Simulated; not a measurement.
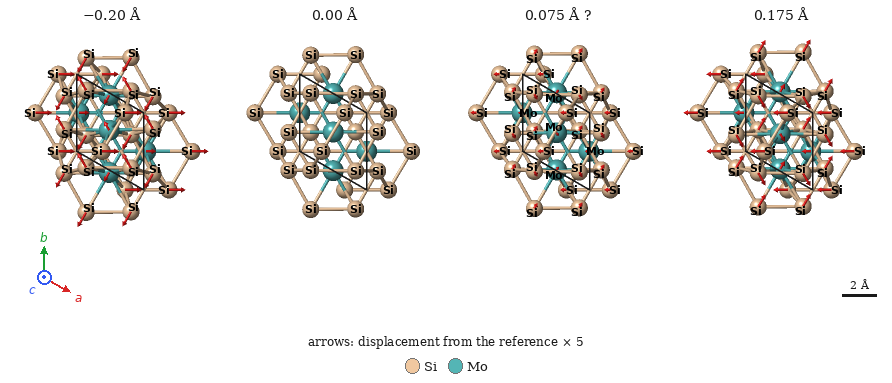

A crystal of Si2Mo (P6_222): a normal mode at the zone centre is frozen in with the cell fixed, the amplitude being the largest displacement of an atom. A ball-and-stick model of the cell of the calculation, seen along the c axis. Red arrows: displacements from the reference.

These are results of an electronic-structure code, DFT PBEsol, scalar-relativistic, plane waves, PAW, not measurements. Set-up: plane-wave cutoff 420 eV; k-point mesh 12 × 12 × 6; occupations gaussian; smearing width 0.15 eV; no spin polarisation. Energies (free energies at the smearing named) are counted from the relaxed crystal.

| largest displacement (Å) | E − E(ref) (meV/cell) |
| --- | --- |
| −0.200 | 763 |
| −0.100 | 194 |
| 0.000 | 0 |
| 0.025 | 12 |
| 0.050 | 49 |
| 0.075 | ? |
| 0.125 | 302 |
| 0.150 | 434 |
| 0.175 | 587 |

> One row is withheld. What is its energy?

A straight line between the two neighbours gives 133 meV/cell. A cubic through the four nearest rows (0.025, 0.050, 0.125, 0.150) gives, with Lagrange weights, (−0.3000)(12) + (1.0000)(49) + (0.5000)(302) + (−0.2000)(434) = 110 meV/cell. The calculation gives 109 meV/cell, so the cubic is 1 meV/cell too high and the straight line 24 meV/cell too high, as the curve bends upwards here.

The whole profile:

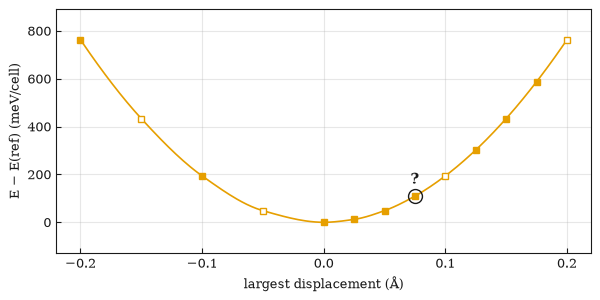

Wall-clock times, where recorded: PBEsol single point (9 runs, 9 atoms), 20 to 34 s each; PBEsol phonon run, 6.6 min. They ran on 2 threads of Arm Neoverse V2 or Intel Xeon at 2.5 GHz (Skylake/Cascade Lake). The times give a sense of scale, and aren't a controlled comparison. The hosts were shared, so the times are rough. The program was a development build.
